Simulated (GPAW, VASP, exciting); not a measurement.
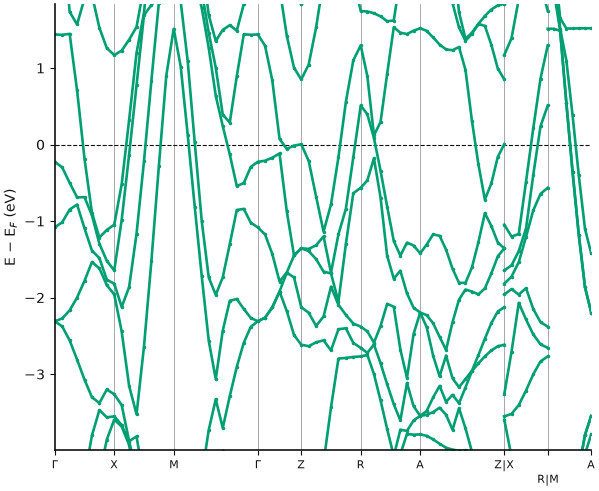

Band structure. Energies are counted from the Fermi level.

> Which system does the plot belong to?
A. NbIr, space group P4/mmm, 2 atoms in the cell (a = 2.822 Å, c = 3.861 Å (tetragonal axes)); PBE
B. CsCl-type PtAl, space group Pm-3m, 2 atoms in the cell (cubic a = 3.092 Å); r2SCAN+rVV10
C. fcc Pt, space group Fm-3m (No. 225), 1 atom in the primitive cell (cubic a = 3.922 Å); revPBE
D. zincblende ZrH, space group F-43m (No. 216), 2 atoms in the primitive cell (cubic a = 4.756 Å); PBE

A. A metal: bands cross the Fermi level along this path. At R the nearest levels lie 0.56 eV below and 0.51 eV above the Fermi level. A primitive tetragonal lattice: the path Γ–X–M–Γ–Z–R–A–Z|X–R|M–A runs through the special points of its Brillouin zone.

Computed with GPAW: PBE, GPAW PAW data sets (gpaw-data 1.2.1), no spin polarisation, no spin-orbit coupling, 7×7×5 k mesh, 600 eV cutoff, Fermi-Dirac smearing of 0.05 eV.

Spin-orbit coupling is left out, which matters for Ir. The k mesh is thin for a metal, so its Fermi level is uncertain by some hundredths of an eV. The cell is under a strain of −1 % (biaxial xy). The cell is at 11 GPa in this functional. Bands are joined in order of energy, so crossings between the computed points show as kinks or gaps.

Run times: wall time, on one thread of various Arm Neoverse and Intel Xeon processors. For example: PBE band structure in GPAW (2 atoms), 39 s. Each time covers all that its run computed. The hosts were shared with other jobs.
